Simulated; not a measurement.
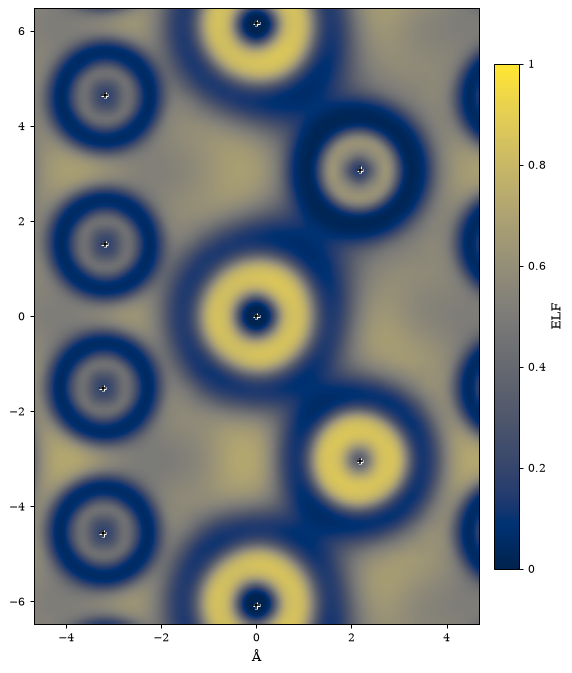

The electron localisation function on a plane through atoms (crosses mark nuclei in the plane).

The calculation used DFT PBE, scalar-relativistic, plane waves, PAW.

Candidates:
A. HfO$_{2}$, a = 6.78 Å, b = 7.33 Å, c = 7.33 Å, α = 90.57°, β = 116.24°, γ = 116.24°. Space group P2₁/c; a structure from a database of computed crystals, not necessarily the ambient phase.
B. NaLa$_{4}$Y$_{3}$Mg$_{16}$ (cell with a defect), a = 8.66 Å, b = 8.66 Å, c = 8.66 Å, α = 90.00°, β = 90.00°, γ = 90.00°. 
C. SrTiO$_{3}$, a = 3.94 Å, b = 3.94 Å, c = 3.94 Å, α = 90.00°, β = 90.00°, γ = 90.00°. Space group Pm-3m; a structure from a database of computed crystals, not necessarily the ambient phase; computed without spin polarisation.

Question: Which candidate gave the map?

Answer: Candidate B: NaLa$_{4}$Y$_{3}$Mg$_{16}$ on the (11̄0) plane of the calculation cell, which holds La, Mg, Na and Y. Mg–Mg (3.03 Å): the ELF reaches about 0.55 near the midpoint. La–Mg (3.53 Å): the ELF is about 0.20 at the midpoint; no localised pair shows between them.

Wall time of the runs: PBE single point (24 atoms), 3 s on 8 threads of Arm Neoverse V1; PBE cell relaxation (5 atoms), 3.1 s on 8 threads of Arm Neoverse V2; PBE relaxation (24 atoms), 84 s on 8 threads of Arm Neoverse V2. This isn't a like-for-like benchmark. The hosts were shared, so the times are rough. The program was a development build.
